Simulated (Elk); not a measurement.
## ZrB: 7 runs along one coordinate

System: ZrB (Fm-3m, 2 atoms in the cell).
Method: Kohn-Sham DFT of a periodic cell, PBEsol, APW+lo converged, no spin polarisation (Elk 11.2.3 (patched build)).

The 7 runs differ only in the geometry, by an even scaling of the cell at fixed fractional positions. The structure derives from an entry of the Crystallography Open Database.

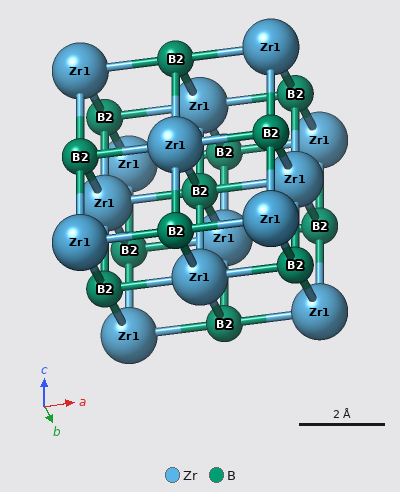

Figure 1. The structure of run 4 (ball-and-stick view of the cell 4 times as large as that of the calculation, set on its symmetry axes, seen at an oblique angle; atoms are numbered from 1 in the order of the input). An atom can appear more than once, as a periodic image.

**Input (elk.in) of run 4**
```
tasks
  0

xctype
  22

rgkmax
  10.0

gmaxvr
  20.0

lmaxapw
  10

lmaxo
  8

nrmtscf
  1.5

nxlo
  2

lorbcnd
  .true.

nempty
  8

epspot
  1e-06

epsengy
  1e-05

maxscl
  120

stype
  3

swidth
  0.001837466

tforce
  .true.

sppath
  './'

avec
  0.00000000000 4.39361323975 4.39361323975
  4.39361323975 0.00000000000 4.39361323975
  4.39361323975 4.39361323975 0.00000000000

atoms
  2
  'Zr.in'
  1
  0.0000000000 0.0000000000 0.0000000000   0.000 0.000 0.000
  'B.in'
  1
  0.5000000000 0.5000000000 0.5000000000   0.000 0.000 0.000

ngridk
  10 10 10
```

**Species file Zr.in of run 4**
```
 'Zr'                                       : spsymb
 'zirconium'                                : spname
  -40.0000                                  : spzn
   166291.1793                              : spmass
  0.316228E-06    2.4300    45.9575    600    : rminsp, rmt, rmaxsp, nrmt
  14                                        : nstsp
   1   0   1   2.00000  T                   : nsp, lsp, ksp, occsp, spcore
   2   0   1   2.00000  T
   2   1   1   2.00000  T
   2   1   2   4.00000  T
   3   0   1   2.00000  T
   3   1   1   2.00000  T
   3   1   2   4.00000  T
   3   2   2   4.00000  T
   3   2   3   6.00000  T
   4   0   1   2.00000  F
   4   1   1   2.00000  F
   4   1   2   4.00000  F
   4   2   2   2.00000  F
   5   0   1   2.00000  F
   1                                        : apword
    0.1500   0  F                           : apwe0, apwdm, apwve
   0                                        : nlx
   5                                        : nlorb
   0   2                                    : lorbl, lorbord
    0.1500   0  F                           : lorbe0, lorbdm, lorbve
    0.1500   1  F
   1   2                                    : lorbl, lorbord
    0.1500   0  F                           : lorbe0, lorbdm, lorbve
    0.1500   1  F
   2   2                                    : lorbl, lorbord
    0.1500   0  F                           : lorbe0, lorbdm, lorbve
    0.1500   1  F
   0   2                                    : lorbl, lorbord
    0.1500   0  F                           : lorbe0, lorbdm, lorbve
   -2.0002   0  T
   1   2                                    : lorbl, lorbord
    0.1500   0  F                           : lorbe0, lorbdm, lorbve
   -1.1708   0  T
```

**Species file B.in of run 4**
```
 'B'                                        : spsymb
 'boron'                                    : spname
  -5.00000                                  : spzn
   19707.24742                              : spmass
  0.894427E-06    1.6800    45.4840    300    : rminsp, rmt, rmaxsp, nrmt
   3                                        : nstsp
   1   0   1   2.00000  T                   : nsp, lsp, ksp, occsp, spcore
   2   0   1   2.00000  F
   2   1   1   1.00000  F
   1                                        : apword
    0.1500   0  F                           : apwe0, apwdm, apwve
   0                                        : nlx
   2                                        : nlorb
   0   2                                    : lorbl, lorbord
    0.1500   0  F                           : lorbe0, lorbdm, lorbve
    0.1500   1  F
   1   2                                    : lorbl, lorbord
    0.1500   0  F                           : lorbe0, lorbdm, lorbve
    0.1500   1  F
```

Command:
```bash
OMP_NUM_THREADS=2 elk
```

Lattice vectors (Å) and fractional positions of run 4:
```
   0.000000    2.325000    2.325000
   2.325000    0.000000    2.325000
   2.325000    2.325000    0.000000
Zr  0.000000  0.000000  0.000000
B   0.500000  0.500000  0.500000
```

Run 2 differs from it as follows:
```diff
-  0.00000000000 4.39361323975 4.39361323975
-  4.39361323975 0.00000000000 4.39361323975
-  4.39361323975 4.39361323975 0.00000000000
+  0.00000000000 4.33423280868 4.33423280868
+  4.33423280868 0.00000000000 4.33423280868
+  4.33423280868 4.33423280868 0.00000000000
```

**Results, with one run withheld**

```csv
run,volume per atom (Å³),"free energy per atom, from the lowest run given (meV)"
1,11.814,282.26
2,12.065,?
3,12.317,152.50
4,12.568,102.15
5,12.819,60.42
6,13.071,26.59
7,13.322,0.00
```

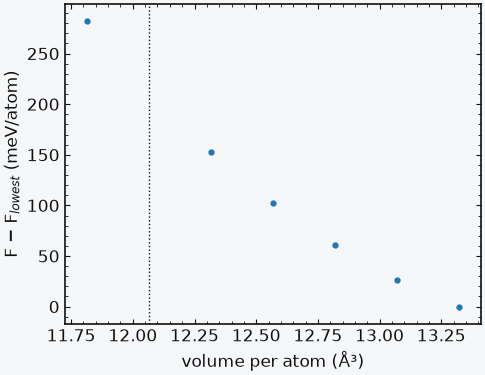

Figure 2. Free energy per atom of the runs given; the dotted line marks run 2.

Fit the runs given and predict run 2.

A cubic polynomial in V^(−2/3) (the Birch–Murnaghan form), fitted to the 6 runs given, misses them by at most 0.06 meV per atom. With x = V^(−2/3) − 0.18433 Å⁻², it reads F = 90.07 + 17857 x + 5.8325e+05 x² − 7.0669e+05 x³ (meV per atom). At run 2 it gives 212.38 meV per atom, and the run itself gives 212.27. The fit has no minimum inside this range.

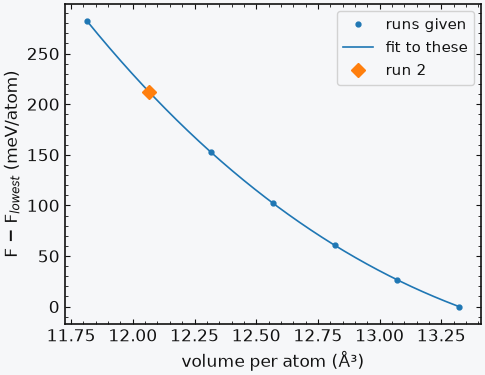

Figure 3. The fit and the withheld run.

**End of the output (run 2)**
```
[...]
 core                        :    30.00000000
 valence                     :    15.00000000
 interstitial                :    3.310515627
 muffin-tins (core leakage)
  species : 1 (Zr)
   atom 1                    :    37.91841420     (  0.8929002714E-05)
  species : 2 (B)
   atom 1                    :    3.771070172     (  0.1667925918E-03)
 total in muffin-tins        :    41.68948437
 total calculated charge     :    44.99982843
 total charge                :    45.00000000
 error                       :   0.1715708330E-03

┌──────────────────────────────┐
│ Self-consistent loop stopped │
└──────────────────────────────┘

Warning : core states of species 2 leak from the muffin-tin :   0.1667925918E-03

Wrote STATE.OUT

Warning : forces can be off the total's slope at a low rgkmax or by a GGA

Forces :
 species :    1 (Zr)
  atom :    1
   Hellmann-Feynman          :    -0.00000000   -0.00000000   -0.00000000
   IBS                       :     0.00000000    0.00000000    0.00000000
   total force               :    -0.00000000    0.00000000   -0.00000000
   total magnitude           :     0.00000000
 species :    2 (B)
  atom :    1
   Hellmann-Feynman          :     0.00000000   -0.00000000   -0.00000000
   IBS                       :    -0.00000000    0.00000000    0.00000000
   total force               :     0.00000000   -0.00000000    0.00000000
   total magnitude           :     0.00000000
```

The program warns: core states of species 2 leak from the muffin-tin; forces can be off the total's slope: 2 to 8 per cent in diamond at rgkmax 7 and under, 4e-4 Ha/bohr in iron by PBE: check them with a larger rgkmax.

Timing: 7 timed runs behind this (PBEsol equation of state; inputs of 2 atoms) took 43 to 50 s of wall time each (median 45 s), on 2 threads of Arm Neoverse V2. The hosts were shared with other jobs.
